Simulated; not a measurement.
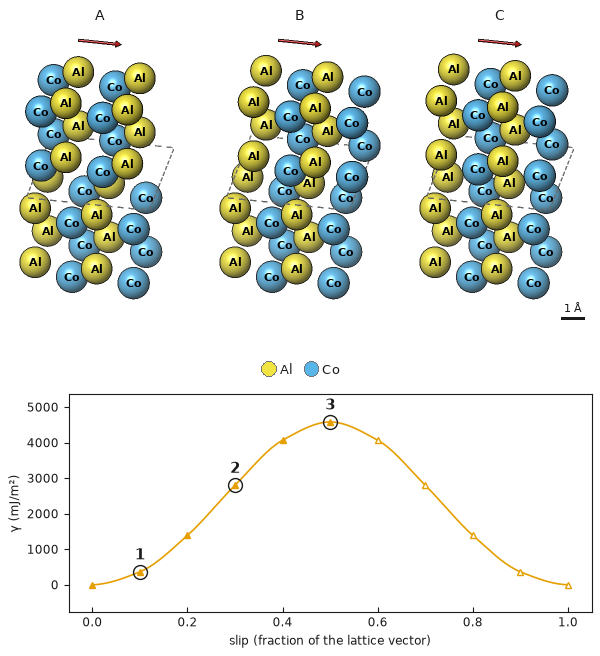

Crystalline AlCo (Pm-3m): the crystal above a cut along the (1 0 0) plane of the conventional cell (between a plane of Al below and one of Co above, 1.41 Å apart) is slid rigidly by fractions of an in-plane lattice vector 2.82 Å long (a generalised stacking fault). One cut stands in each cell, which starts 8.5 Å high; nothing is relaxed, and the dashed outline marks the cut, the arrow on top the direction of slip. The frames are shuffled; the numbered points of the plot belong to them. Hollow markers are points alike by symmetry, not computed again. The picture is a spheres-only view of the layers on both sides of the cut, seen obliquely from above.

Level of theory: DFT PBEsol, scalar-relativistic, plane waves, PAW. Set-up: plane-wave cutoff 420 eV; k-point mesh 21 × 21 × 7; occupations gaussian; smearing width 0.15 eV; no spin polarisation. Energies (free energies at the smearing named) are counted from the relaxed crystal.

### Which frame belongs to which numbered point?

Point 1 is frame C (the slip 0.10, 366 mJ/m²); 2 is frame B (the slip 0.30, 2802 mJ/m²); 3 is frame A (the slip 0.50, 4584 mJ/m²). The curve starts and ends at zero, since a full lattice vector restores the crystal. Its highest computed point is 4584 mJ/m² at slip 0.50, which the unstable stacking-fault energy of this rigid path equals or slightly exceeds. No local minimum shows among the points, so there is no metastable fault on this line. The path is symmetric about half-way. Relaxation across the fault would lower the values.

Limits of the set-up: an element that often carries a moment was run without spin polarisation.

Run times: 6 of the runs behind this (PBEsol single point; inputs of 6 atoms) needed 28 s to 2.7 min of wall time each (median 2.4 min), on 2 threads of Arm Neoverse N1. Launch command: `dft run input.yaml --threads 2 --pin off --max-ram 5120MiB --backend cpu --events-out ev --progress --plain --runs-dir out`. The hosts were shared with other jobs. The program was a development build.
